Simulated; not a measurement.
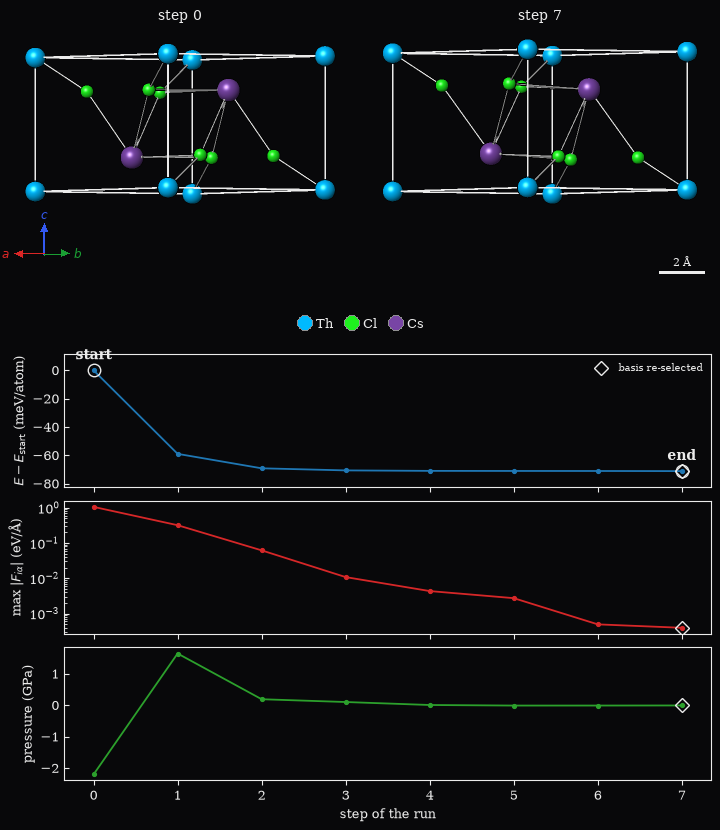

First and last geometry of a relaxation of solid Cs₂ThCl₆ (set up in P-3m1), with the history of the run. The picture is a ball-and-stick view of the cell of the calculation, seen from a free direction.

The start goes back to a measured structure.

Computed with DFT, PAW plane waves, PBE. Settings: plane-wave cutoff 420 eV; k-point mesh 4 × 4 × 4; occupations fermi dirac; smearing width 0.1 eV; no spin polarisation; cell and atoms relaxed; at most 60 steps.

Q: Read the history and describe the run.

A: It converged. Over 6 accepted moves (7 points after the start) the energy falls by 71.1 meV per atom. The largest force component goes from 1.1 to 0.00039 eV/Å. The pressure goes from −2.20 to −0.01 GPa. The SCF was repeated once at an unchanged geometry on a basis and grid sized afresh for the cell, which shifted the energy by 0.1 meV per atom at most. The largest moves relative to the cell, 0.20 Å, are those of Cl atoms. Largest moves by element: Cl 0.20 Å, Cs 0.12 Å. Th stays in place. Cell: a = b 7.660 → 7.787 Å (+1.7 %), c 6.074 → 6.270 Å (+3.2 %). Volume +6.7 %. Among the contacts that change: Cl–Cs 3.640 → 3.832 Å, Cl–Cs 3.700 → 3.877 Å, Cl–Th 2.827 → 2.694 Å, Cl–Cs 3.833 → 3.899 Å. Among the angles between lasting bonds that change: Cs–Cl–Cs 91.7° → 87.5°, Th–Cl–Cs 87.8° → 91.6°, Cs–Cl–Cs 111.7° → 108.8°. The space group stays P-3m1 (No. 164). Cost: 100 s on 2 threads of Arm Neoverse V1 (shared host), peak memory 0.69 GiB.

```csv
step,"E − E(0), meV/atom","largest force component, eV/Å","pressure, GPa","volume, Å³/atom",note
0,0.00,1.0669,-2.20,34.290,
1,-58.96,0.3219,1.64,34.297,
2,-69.16,0.0621,0.19,35.247,
3,-70.64,0.0108,0.10,36.004,
4,-70.98,0.0043,0.01,36.498,
5,-71.03,0.0027,-0.01,36.584,
6,-71.06,0.0005,-0.01,36.585,
7,-71.14,0.0004,-0.01,36.585,"same geometry, new basis"
```
